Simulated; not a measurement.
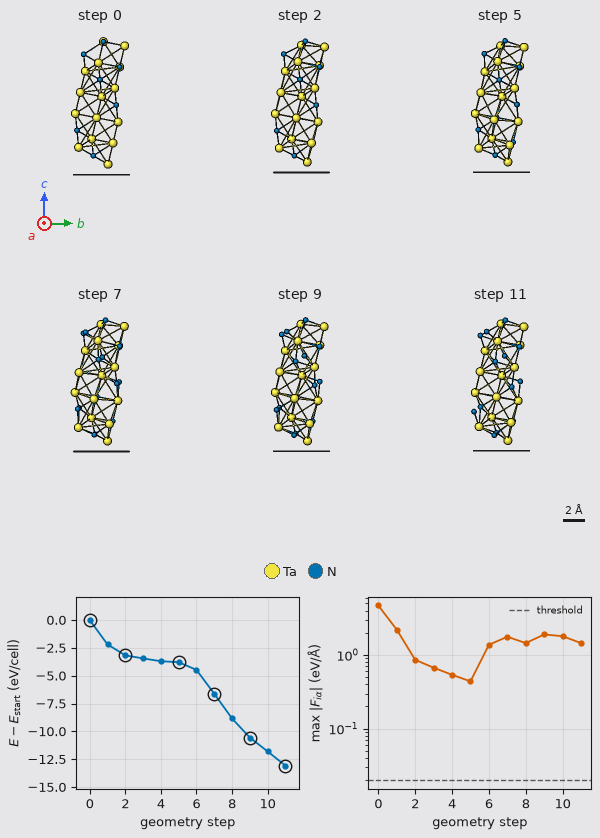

Frames of a relaxation of a slab of composition TaN (cut from the P6/mmm phase), marked on the history of the run. A ball-and-stick model of the cell of the calculation, outlined in the plane, without the vacuum, seen along the a axis.

Case: (1 0 1) slab, atoms relaxed. The slab is the (1 0 1) face of TaN.

The calculation used DFT PBEsol, scalar-relativistic, plane waves, PAW. Settings: plane-wave cutoff 420 eV; k-point mesh 8 × 7 × 1; occupations gaussian; smearing width 0.1 eV; no spin polarisation; dipole correction; atoms relaxed in a fixed cell; force threshold 0.02 eV/Å; at most 60 steps.

Question: Describe the path.

Answer: The run was cut off at its time limit before the relaxation converged, so the last structure is only a point on the way. The atom that moves furthest relative to the structure's centre is an N atom (0.64 Å at 64° to the normal (−c side)). By element the largest moves are N 0.64 Å, Ta 0.45 Å. The cell doesn't change. Among the contacts that change: N–Ta 2.603 → 3.400 Å, N–Ta 2.603 → 3.309 Å, N–Ta 2.603 → 1.920 Å, N–Ta 2.603 → 3.238 Å. Bond angles that change, for instance: Ta–N–Ta 180.0° → 146.1°, Ta–N–Ta 180.0° → 146.7°, Ta–N–Ta 180.0° → 148.3°. After 11 geometry steps the energy has fallen by 13.076 eV per cell of the calculation. The largest force component goes from 4.7 to 1.4 eV/Å. From step 0 to 2: a Ta atom moves most (0.39 Å), energy −3.169 eV per cell of the calculation. From step 2 to 5: Ta atoms move most (0.26 Å), energy −0.616 eV per cell of the calculation. From step 5 to 7: an N atom moves most (0.39 Å), energy −2.833 eV per cell of the calculation. From step 7 to 9: an N atom moves most (0.39 Å), energy −3.937 eV per cell of the calculation. From step 9 to 11: an N atom moves most (0.37 Å), energy −2.521 eV per cell of the calculation.

Timing: the PBEsol relaxation behind this (30 atoms in its input) was stopped at its time limit after 38 min of wall time on 4 threads of Arm Neoverse V2, with a peak memory of 4.4 GiB. Launch command: `dft run input.yaml --threads 4 --pin off --max-ram 10240MiB --backend cpu --events-out ev --progress --plain --runs-dir out`. The host was shared, and the program was a development build.
